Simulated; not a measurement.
**LuNi₂B₂C: density, localisation and related maps**

Input file:

```
crystal:
  lattice:
    - [-1.733008, 1.733008, 5.27319]
    - [1.733008, -1.733008, 5.27319]
    - [1.733008, 1.733008, -5.27319]
  atoms:
    - { symbol: Lu, position: [0.0, 0.0, 0.0] }
    - { symbol: Ni, position: [0.75, 0.25, 0.5] }
    - { symbol: Ni, position: [0.25, 0.75, 0.5] }
    - { symbol: B, position: [0.359018, 0.359018, 0.0] }
    - { symbol: B, position: [0.640982, 0.640982, 0.0] }
    - { symbol: C, position: [0.5, 0.5, 0.0] }
basis:
  ecutwfc: 500
kpoints:
  mp_grid: { grid: [14, 14, 14] }
hamiltonian:
  xc: r2scan
scf:
  occupations: { method: gaussian, width: 0.1 }
output:
  forces: true
  stress: true
  eigenvalues: true
  write_density: true
  write_potential: true
  elf: true
  volumetric_format: npy
relax:
  adjacent_minimum: "off"
  f_tol: 0.005
  max_steps: 80
  cell: { stress_tol: 0.05 }
```

Launched as:

```sh
dft run input.yaml --threads 2 --pin off --max-ram 5120MiB --backend cpu --events-out ev --progress --plain --runs-dir out
```

Below, planes, directions and counts refer to the conventional cell (a = 3.44 Å, b = 3.44 Å, c = 10.55 Å, α = 90.00°, β = 90.00°, γ = 90.00°).

The fields are those of the run's last geometry, not of the input's.

Space group I4/mmm; a cell that goes back to a database of computed crystals (as listed there, or changed since), not necessarily the ambient phase; computed without spin polarisation.

These are results of an electronic-structure code, DFT r2SCAN, scalar-relativistic, plane waves, PAW, not measurements.

In a PAW calculation such maps are meaningful between the atoms, not at the nuclei.

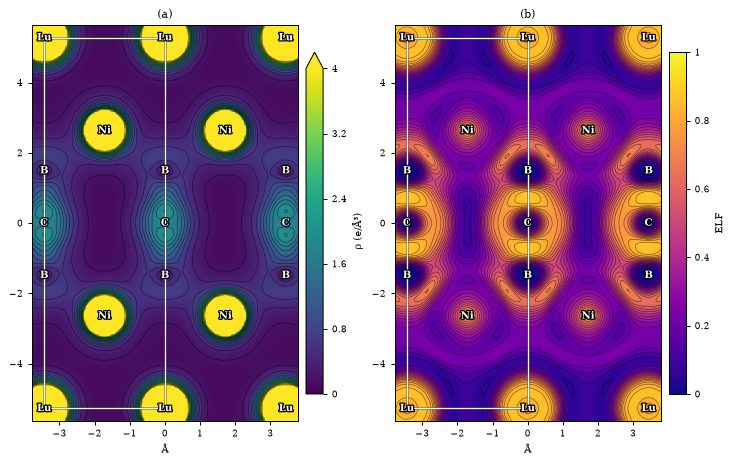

Figure 1. (a) valence pseudo-density; (b) ELF on the (010) plane of the conventional cell.

> What does the map show?

The plane passes through Lu, Ni, B and C nuclei. B–C (1.49 Å): ρ at the midpoint is about 1.5 e/Å³; the ELF peaks at about 0.90 between the atoms. Ni–B (2.07 Å): ρ at the midpoint is about 0.59 e/Å³; the ELF peaks at about 0.70 in the valence shell of B, 0.7 Å from its nucleus, and is about 0.35 at the midpoint. Between the atoms the lowest density in this plane is 0.1 e/Å³. The features right at Lu and Ni lie inside the PAW spheres, where the map follows smoothed inner orbitals and isn't to be read closely.

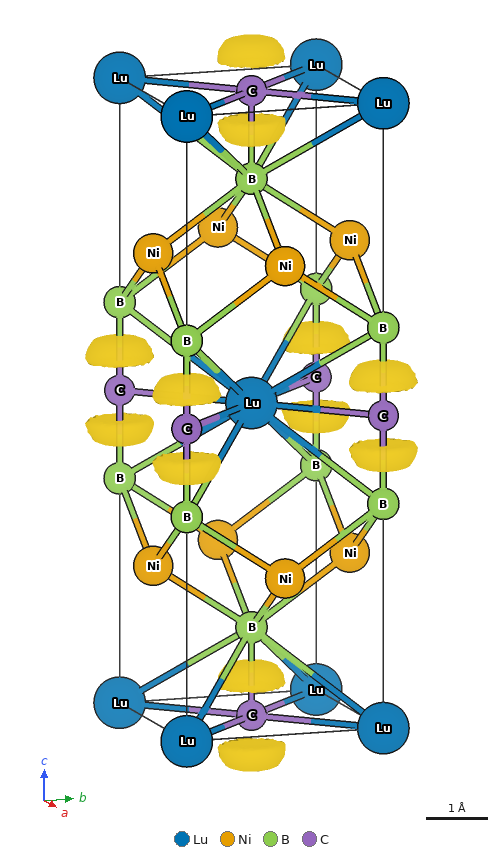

Figure 2. Isosurface of the ELF at 0.8 (yellow), seen slightly off an axis. Core shells and regions of very low density are left out. Sticks mark near contacts.

> Identify the bonds, lone pairs and shells in this picture.

At this value the surface marks out four regions between bonded B–C atoms, counted in one cell of 12 atoms. Any copies at cell faces, edges or corners count once.

> Does the calculation make it a metal, or give it a gap?

It is gapless in this calculation (a metal or semimetal).

Timing: a run of the r2SCAN cell relaxation behind this (6 atoms in its input) took 4.9 min (wall time) on 2 threads of AMD EPYC 7R13 (Zen 3), with a peak memory of 1.4 GiB. The host was shared, so the time is rough. The program was a development build.
